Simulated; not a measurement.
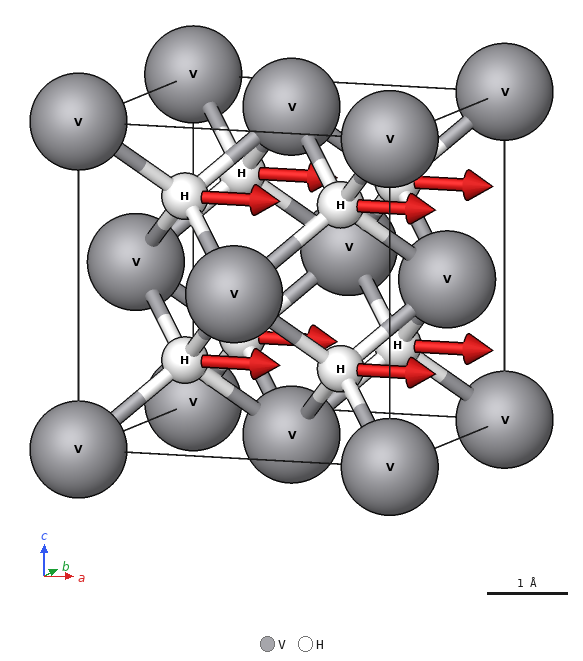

The lowest optical mode of crystalline VH$_{2}$, space group Fm-3m (No. 225), at the zone centre. Displacements are drawn as red arrows; their common scale and sign are arbitrary. The picture is a ball-and-stick view of the conventional cell (4 times the calculation's cell), seen slightly off an axis. Lengths and directions refer to the drawn axes.

Theory: DFT PBEsol, scalar-relativistic, plane waves, PAW. (plane-wave cutoff 420 eV; k-point mesh 18 × 18 × 18; occupations fermi dirac; smearing width 0.15 eV; no spin polarisation)

The frequencies depend somewhat on the k-mesh and the smearing.

Question: Is this crystal at a minimum with respect to the drawn distortion?

Answer: Yes: this softest mode has a real frequency, and so have all others here. That speaks for this wave vector alone: the rest of the zone isn't judged here. This is the T₁u mode (triply degenerate; one member of the set is drawn) at 1200 cm⁻¹, the lowest optical level, infrared-active by symmetry. The V atoms hardly move; the H sublattice moves as a whole against them, along a; the kinetic energy is shared as H 96 %, V 4 %. In this calculation the crystal has no gap, so free carriers would screen its infrared response.

A run of the PBEsol phonon calculation behind this needed 24 s (wall time) on one thread of Arm Neoverse V2, with a peak memory of 0.6 GiB. Launch command: `dft run input.yaml --threads 1 --pin off --max-ram 3072MiB --backend cpu --events-out ev --progress --plain --runs-dir out`. The host was shared with other jobs. The program was a development build.
